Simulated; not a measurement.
# Ta12HBr: single-point calculation

- system: Ta12HBr (slab, 14 atoms in the cell)
- method: DFT PBE+D3(BJ), scalar-relativistic, plane waves, PAW, no spin polarisation

The structure derives from an entry of the Crystallography Open Database. It belongs to a series of runs on one base structure; here: the whole at its places in the relaxed adsorbed structure.

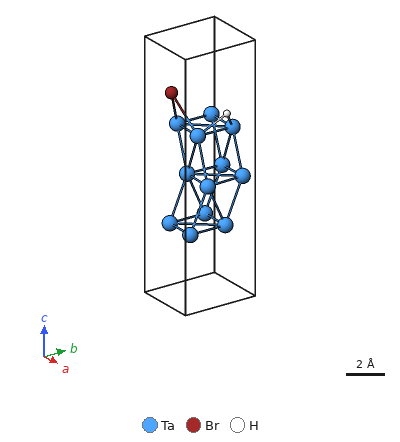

The input geometry (ball-and-stick view of the cell of the calculation, with the vacuum cut short, seen slightly off an axis). An atom can appear more than once, as a periodic image.

Input file
```yaml
crystal:
  lattice:
    - [5.9136804077, 0.0, 0.0]
    - [-2.9568402038, 5.1213974629, 0.0]
    - [0.0, 0.0, 22.8284998336]
  atoms:
    - { symbol: Ta, position: [0.3333333333, 0.1666666667, 0.3504391466] }
    - { symbol: Ta, position: [0.3333333333, 0.6666666667, 0.3504391466] }
    - { symbol: Ta, position: [0.8333333333, 0.1666666667, 0.3504391466] }
    - { symbol: Ta, position: [0.8333333333, 0.6666666667, 0.3504391466] }
    - { symbol: Ta, position: [0.831449494, 0.4169787293, 0.4534891446] }
    - { symbol: Ta, position: [0.8308035426, 0.9159986002, 0.4553487215] }
    - { symbol: Ta, position: [0.3307993015, 0.4152430657, 0.4561899219] }
    - { symbol: Ta, position: [0.3310025338, 0.9151327656, 0.4540707287] }
    - { symbol: Ta, position: [0.0716458701, 0.4239984696, 0.5601323024] }
    - { symbol: Ta, position: [0.0822428648, -0.0928145421, 0.5605155052] }
    - { symbol: Ta, position: [0.5912924949, 0.4157170448, 0.5600198689] }
    - { symbol: Ta, position: [0.5783150039, -0.0810822974, 0.5572572357] }
    - { symbol: Br, position: [0.2363695414, 0.2468847708, 0.6506760323] }
    - { symbol: H, position: [-0.2624444802, -0.2544247447, 0.60578772] }
basis:
  ecutwfc: 420
kpoints:
  mp_grid: { grid: [4, 4, 1] }
hamiltonian:
  xc: pbe
  dispersion: d3bj
scf:
  occupations: { method: gaussian, width: 0.1 }
output:
  forces: true
  eigenvalues: true
  write_density: true
  volumetric_format: npy
efield:
  axis: 3
  dipole_correction: true
  ramp_width: 0.04
```

Launched with:
```bash
dft run input.yaml --threads 4 --pin off --max-ram 10240MiB --backend cpu --events-out ev --progress --plain --runs-dir out
```

Log
```
Engine: dft, x86_64-unknown-linux-gnu
Pseudopotentials: kind: paw
Pseudopotential: Ta, paw, valence charge 13, recommended cutoff 420 eV (normal), Ta.paw
Pseudopotential: Br, paw, valence charge 7, recommended cutoff 420 eV (normal), Br.paw
Pseudopotential: H, paw, valence charge 1, recommended cutoff 420 eV (normal), H.paw
Functional definition: PBE
  parameter kappa = 0.804
  parameter beta = 0.06672455060314922
  exchange = pbe_x(kappa = kappa, mu = beta*pi^2/3)
  correlation = pbe_c(beta = beta)
Crystal: 14 atoms, lattice volume = 691.391 Å³
Basis set: ecut = 420 eV, 13421 PW (Γ), exchange–correlation on 80×80×320 points (8 copies of the dense FFT grid, shifted against one another)
Bands: 99, of which v1, the nominal top of the filled ones, is band 82 counted from 1 (81 counted from 0)
Symmetry: 1 space group operations
Space group: P1 (ITA 1), of the structure as read, at distance tolerance 8.8e-5 Å
k-points: 10 of 16 (time reversal used)
Non-local potential: Ta, projectors of the file, l = 0: 3, l = 1: 2, l = 2: 2, l = 3: 1
Non-local potential: Br, projectors of the file, l = 0: 2, l = 1: 2, l = 2: 2
Non-local potential: H, projectors of the file, l = 0: 2, l = 1: 1
PAW form: soft (Blöchl's): semilocal exchange-correlation on the pseudo side does not see the compensation charge
PAW one-centre angular grid: Ta, 590 points (default); XC on 64 Gauss nodes
PAW one-centre angular grid: Br, 110 points (default); XC on 64 Gauss nodes
PAW one-centre angular grid: H, 110 points (default); XC on 64 Gauss nodes
Initial density: superposition of atomic densities (neutral atoms: chi_scale 0, normalization atom), corrected by the library's trained network
Initial wavefunctions: pseudopotential atomic-orbital guess
Functional: x = pbe(κ = 0.804, μ = 0.2195149727645171), c = pbe(β = 0.06672455060314922)
SCF iter   1: F=—  HF=-121985.601383 eV  |F-HF|=—  |Δ(HF+E_count)|=         —  Δρ=4.16e-3  dr2=1.62e-1  ethr=1.77e-3  p=0.123 e·Å  D=3.23e-2 V/Å  ΔV_dip=-0.74 eV  dr2_dipole=2.31e-3  V_vac-E_F(+/−)=4.02/4.76 eV  ⟨swp⟩=9.6  Hψ=5056  notcnv=0
efield: sawtooth ramp at fractional position 0.9806 (placed from the atoms, in the widest stretch of the axis that holds none; the zero of the levels goes with the place), width 0.0400; the density the first Hamiltonian is built on has a dipole p = 0.123 e·Å; the dipole correction subtracts the counter field D = 3.23e-2 V/Å, which shifts the + side's vacuum level by -0.74 eV against the − side's; the planar-averaged density in the ramp window peaks in size at 2.1e-5 e/Å³
preconditioner: auto → LDOS  [metal: Δε(μ)=0.021 eV  Ē_g=4.346 eV  σ=0.100 eV  W_gap=0.12  n_scr=110 (ndim 8)  ℏωp=11.6 eV  f_vac=0.570  D(μ)=12.99/eV (n_scr^D=66)  β→1.0]
SCF iter   2: F=—  HF=-121985.604361 eV  |F-HF|=—  |Δ(HF+E_count)|=   2.98e-3  Δρ=1.61e-3  dr2=5.45e-2  ethr=9.90e-5  p=0.096 e·Å  D=2.52e-2 V/Å  ΔV_dip=-0.58 eV  dr2_dipole=3.71e-3  V_vac-E_F(+/−)=4.15/4.72 eV  ⟨swp⟩=2.0  Hψ=1583  notcnv=0  defer=25
SCF iter   3: F=—  HF=-121985.599727 eV  |F-HF|=—  |Δ(HF+E_count)|=   4.63e-3  Δρ=5.35e-4  dr2=5.29e-3  ethr=3.32e-5  p=0.108 e·Å  D=2.82e-2 V/Å  ΔV_dip=-0.64 eV  dr2_dipole=3.88e-7  V_vac-E_F(+/−)=4.08/4.73 eV  ⟨swp⟩=2.0  Hψ=1377  notcnv=0  defer=25
SCF iter   4: F=—  HF=-121985.599264 eV  |F-HF|=—  |Δ(HF+E_count)|=   4.63e-4  Δρ=1.66e-4  dr2=4.23e-4  ethr=3.22e-6  p=0.103 e·Å  D=2.69e-2 V/Å  ΔV_dip=-0.61 eV  dr2_dipole=4.19e-6  V_vac-E_F(+/−)=4.11/4.72 eV  ⟨swp⟩=2.9  Hψ=1515  notcnv=0  defer=25
SCF iter   5: F=—  HF=-121985.599307 eV  |F-HF|=—  |Δ(HF+E_count)|=   4.38e-5  Δρ=4.92e-5  dr2=3.41e-5  ethr=2.58e-7  p=0.103 e·Å  D=2.69e-2 V/Å  ΔV_dip=-0.61 eV  dr2_dipole=5.12e-7  V_vac-E_F(+/−)=4.11/4.72 eV  ⟨swp⟩=2.5  Hψ=1358  notcnv=0  defer=25
SCF iter   6: F=—  HF=-121985.599510 eV  |F-HF|=—  |Δ(HF+E_count)|=   2.03e-4  Δρ=1.64e-5  dr2=3.51e-6  ethr=2.08e-8  p=0.103 e·Å  D=2.69e-2 V/Å  ΔV_dip=-0.61 eV  dr2_dipole=5.41e-9  V_vac-E_F(+/−)=4.11/4.72 eV  ⟨swp⟩=2.3  Hψ=1593  notcnv=0  defer=17
SCF iter   7: F=—  HF=-121985.599512 eV  |F-HF|=—  |Δ(HF+E_count)|=   1.89e-6  Δρ=4.84e-6  dr2=3.37e-7  ethr=2.14e-9  p=0.103 e·Å  D=2.69e-2 V/Å  ΔV_dip=-0.61 eV  dr2_dipole=7.03e-10  V_vac-E_F(+/−)=4.11/4.72 eV  ⟨swp⟩=2.5  Hψ=1573  notcnv=0  defer=16
SCF iter   8: F=-121985.599512 eV  HF=-121985.599512 eV  |F-HF|=1.69e-8  |Δ(HF+E_count)|=   2.31e-7  Δρ=1.78e-6  dr2=5.28e-8  ethr=6.10e-11  p=0.103 e·Å  D=2.69e-2 V/Å  ΔV_dip=-0.61 eV  dr2_dipole=7.47e-10  V_vac-E_F(+/−)=4.11/4.72 eV  ⟨swp⟩=17.5  Hψ=4979  notcnv=0
SCF 1 converged in 8 iterations: F = -121985.599512 eV  dr2 = 5.28e-8
  greatest PAW one-centre occupation: 0.999 electrons in one spin orbital (limit 2), on the Ta atom at site 3 (counted from 0), in its partial waves of l = 0
SCF converged after 8 iterations
Free energy (F): -121985.599512 eV
Harris-Foulkes:  -121985.599512 eV  (|F-HF|=1.69e-8)
Internal energy: -121985.536149 eV  (E = F + TS)
E sigma→0 (E₀):  -121985.567831 eV
Entropy (-TS):   -0.063363 eV (-4.526 meV/atom)
Fermi energy:    3.478150 eV
Dipole field:    D = 0.026839 V/Å  (p = 0.102547 e·Å, saw-weighted, corrected)
Work function:   Φ+ = 4.1063 eV   Φ− = 4.7190 eV
Levels:          The Fermi level and band energies are counted from a zero that moves with the ramp; work functions are not
--- Per-component energies (eV) ---
  E_band       = -3708.931988
  E_kinetic    = 4520.605203
  E_local      = -145586.927606  (includes V_loc(G=0)·N_el)
  E_nonlocal   = 249.324933
  E_hartree    = 70508.879757
  E_xc         = -2884.178860
  E_vxc        = -2549.279004  (∫ρ·V_xc dr)
  E_paw        = -103004.503891  (= ΣΔE_a)
  E_vpaw       = -1364.038599  (= ΣTr[D̂ρ^β])
  E_aug_tail   = 0.000613  (compensation charges beyond the density's cutoff)
  E_efield     = 0.001376  (sawtooth field / dipole correction)
  E_vefield    = 3.658518  (∫n·V_field dr)
  E_ewald      = 54216.853810
  E_disp       = -5.591483  (pairwise vdW)
  E_smearing   = -0.063363  (= −TS)
  E_closure    = 0.000000  (closes the sum)
  Σ components = -121985.599512   (vs F -121985.599512, Δ=0.00e0)
--- Forces (eV/Å), atoms counted from 1 ---
  atom   1  Ta     0.00804704     0.16872809     0.05655860
  atom   2  Ta     0.01320177    -0.12481026     0.04484220
  atom   3  Ta    -0.04963476    -0.04669001    -0.03991305
  atom   4  Ta    -0.03160555     0.00615992    -0.06816361
  atom   5  Ta     0.00694699    -0.00318375     0.00322788
  atom   6  Ta     0.01214163     0.00181784     0.01665893
  atom   7  Ta     0.00818866    -0.01229770     0.00796470
  atom   8  Ta     0.00519279     0.01280651    -0.00290493
  atom   9  Ta     0.03067487     0.00414703    -0.00559707
  atom  10  Ta     0.00064787    -0.00031214    -0.01018884
  atom  11  Ta    -0.00084307     0.00128783     0.00965319
  atom  12  Ta    -0.00642915    -0.01169824     0.00857050
  atom  13  Br    -0.00220701    -0.00582286    -0.01587646
  atom  14  H      0.00568682     0.00988434    -0.00488121
  max |Σ_I F_I| component: 4.92e-5 eV/Å
--- Band table (eV; the first three rows and the last of 10) ---
  k-point 0: bands = ["-64.2655", "-64.2042", "-64.1956", "-64.1573", "-64.1316", "-64.1291", "-64.1247", "-64.1184", "-63.9521", "-63.8967", "-63.8575", "-63.8326", "-31.2910", "-31.2455", "-31.1978", "-31.1808", "-31.1500", "-31.1256", "-31.1114", "-31.1073", "-31.0074", "-30.9830", "-30.9076", "-30.8735", "-30.8644", "-30.7780", "-30.6455", "-30.5777", "-30.5369", "-30.5201", "-30.4982", "-30.4877", "-30.4637", "-30.4470", "-30.4235", "-30.3225", "-30.2900", "-30.2672", "-30.2510", "-30.2216", "-30.2068", "-30.2018", "-30.1945", "-30.1784", "-30.1771", "-30.1483", "-30.0192", "-29.9938", "-13.0918", "-4.3048", "-3.1811", "-2.3320", "-1.7232", "-1.6965", "-1.6488", "-0.8137", "-0.7083", "-0.5270", "-0.4680", "-0.3904", "-0.2194", "-0.1301", "-0.0233", "0.2053", "0.4537", "0.5955", "1.0992", "1.3516", "1.5078", "1.6415", "2.0559", "2.1742", "2.4411", "2.5865", "2.7984", "2.8567", "3.1835", "3.4430", "3.8999", "4.0090", "4.1164", "4.2121", "4.3063", "4.3339", "4.3748", "4.5010", "4.6376", "4.7849", "4.9234", "4.9488", "5.0173", "5.1130", "5.2246", "5.2659", "5.8809", "5.9665", "6.0321", "6.3589", "6.3926"]
  k-point 1: bands = ["-64.2591", "-64.2081", "-64.1857", "-64.1570", "-64.1384", "-64.1294", "-64.1273", "-64.1217", "-63.9467", "-63.8994", "-63.8569", "-63.8360", "-31.2377", "-31.1911", "-31.1562", "-31.1054", "-31.0827", "-31.0603", "-31.0460", "-31.0336", "-30.9523", "-30.9360", "-30.8935", "-30.8612", "-30.8516", "-30.7905", "-30.6256", "-30.6049", "-30.5790", "-30.5573", "-30.5430", "-30.5278", "-30.4786", "-30.4603", "-30.4391", "-30.3924", "-30.3762", "-30.3345", "-30.2907", "-30.2602", "-30.2486", "-30.2387", "-30.2017", "-30.1676", "-30.1578", "-30.1410", "-30.1192", "-30.0341", "-13.0851", "-3.8552", "-2.8212", "-2.3432", "-1.6472", "-1.4658", "-1.1965", "-0.7919", "-0.4227", "-0.3429", "-0.1980", "-0.1353", "0.0548", "0.1585", "0.4044", "0.5117", "0.8054", "0.8769", "1.2703", "1.5650", "1.8092", "1.9018", "2.0764", "2.1223", "2.3293", "2.4556", "2.5749", "2.7518", "2.8682", "3.2879", "3.5157", "3.5649", "3.7151", "3.7288", "3.8018", "3.8696", "4.0809", "4.1698", "4.4125", "4.4858", "4.6096", "4.6690", "4.7349", "4.9152", "5.0275", "5.3026", "5.4503", "5.4937", "5.8249", "6.0349", "6.2736"]
  k-point 2: bands = ["-64.2511", "-64.2138", "-64.1636", "-64.1596", "-64.1565", "-64.1300", "-64.1289", "-64.1234", "-63.9402", "-63.9031", "-63.8559", "-63.8398", "-31.1705", "-31.1306", "-31.1020", "-31.0750", "-31.0223", "-31.0044", "-30.9157", "-30.9089", "-30.8705", "-30.8534", "-30.8249", "-30.8246", "-30.7939", "-30.7361", "-30.7229", "-30.7045", "-30.6678", "-30.6567", "-30.6092", "-30.5787", "-30.5250", "-30.4989", "-30.4361", "-30.4243", "-30.4048", "-30.3801", "-30.3464", "-30.3404", "-30.3003", "-30.2977", "-30.2378", "-30.1979", "-30.1548", "-30.1388", "-30.1079", "-30.0928", "-13.0785", "-3.2159", "-2.5560", "-1.8817", "-1.8212", "-1.5361", "-1.0215", "-0.4165", "-0.3105", "0.1319", "0.1588", "0.4350", "0.4683", "0.5008", "0.5554", "1.3083", "1.3436", "1.6888", "1.7006", "1.7566", "1.8642", "1.9092", "1.9813", "2.2405", "2.2518", "2.2934", "2.4335", "2.6784", "2.7395", "2.8003", "2.8232", "2.8567", "2.8587", "2.9754", "3.0395", "3.1767", "3.2708", "3.8611", "4.0212", "4.0862", "4.3036", "4.7597", "4.8642", "4.9033", "5.0038", "5.2122", "5.2645", "5.5380", "5.7316", "5.9262", "6.0196"]
  k-point 9: bands = ["-64.2549", "-64.2006", "-64.1703", "-64.1616", "-64.1612", "-64.1279", "-64.1274", "-64.1232", "-63.9433", "-63.8935", "-63.8691", "-63.8331", "-31.1563", "-31.0903", "-31.0597", "-31.0322", "-30.9882", "-30.9418", "-30.9321", "-30.9273", "-30.9213", "-30.9082", "-30.8796", "-30.8710", "-30.8228", "-30.7264", "-30.7076", "-30.7018", "-30.6809", "-30.6495", "-30.6414", "-30.6162", "-30.5415", "-30.5371", "-30.4674", "-30.3967", "-30.3686", "-30.3517", "-30.3387", "-30.3156", "-30.3120", "-30.2862", "-30.1954", "-30.1835", "-30.1607", "-30.1380", "-30.1216", "-30.0877", "-13.0788", "-2.9863", "-2.3562", "-1.9690", "-1.8308", "-1.5882", "-1.5241", "-0.5103", "-0.1547", "0.1474", "0.1938", "0.3231", "0.3956", "0.6110", "1.0830", "1.3931", "1.4502", "1.5800", "1.6419", "1.8978", "1.9711", "2.0190", "2.0852", "2.1271", "2.1826", "2.3039", "2.4352", "2.4616", "2.5201", "2.7343", "2.7386", "2.7825", "2.8354", "2.8574", "2.8679", "2.9375", "3.2595", "3.4733", "3.8471", "3.8857", "4.0207", "4.8360", "5.0663", "5.1332", "5.2607", "5.4055", "5.4621", "5.5641", "5.7038", "5.8608", "6.2923"]
```

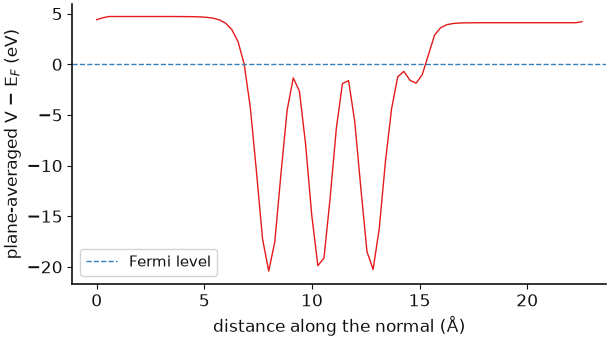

Plane average of the electrostatic potential energy of an electron across the cell, from the Fermi level. The vacuum level lies 4.11 eV above the Fermi level on the upper side and 4.72 eV on the lower.

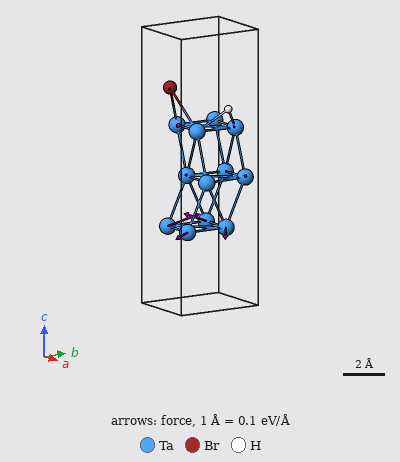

Forces on the atoms as pink arrows (ball-and-stick view of the cell of the calculation, with the vacuum cut short, seen slightly off an axis); the smallest are left out. The largest act on Ta1 (0.18 eV/Å); Ta2 (0.13 eV/Å); Ta3, Ta4 (0.08 eV/Å). Atoms are counted from 1 in the order of the input and aren't labelled in the picture. The geometry is not a stationary point of this energy.

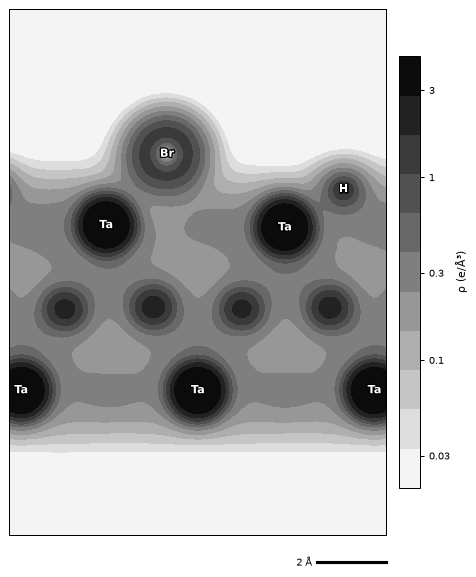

Valence electron density on the (110) plane of the calculation cell, a cut from vacuum to vacuum. The section cuts through Ta, Br and H sites. Ta–Br (2.71 Å): ρ at the midpoint is about 0.35 e/Å³. Ta–H (2.03 Å): ρ is about 0.58 e/Å³ halfway, with its minimum of 0.39 e/Å³ about 1.2 Å from Ta. The density dies away to nearly zero in the vacuum. The fields are those of the smooth PAW valence density.

Summary

```tsv
quantity	value
outcome	converged
electrons treated	164
free energy	−121985.5995 eV
work function, top face	4.11 eV
work function, bottom face	4.72 eV
Fermi energy	3.478 eV
gap on the k-point mesh	none (metallic)
work function (upper face)	4.11 eV
largest force (length of the vector)	0.178 eV/Å
hardware	4 threads of Intel Xeon (Sapphire Rapids), 32 GiB of memory available, shared host
wall time	9.8 s (CPU time 38 s)
peak memory	1.7 GiB
```

Remarks

Spin–orbit coupling is left out, which matters for Ta.
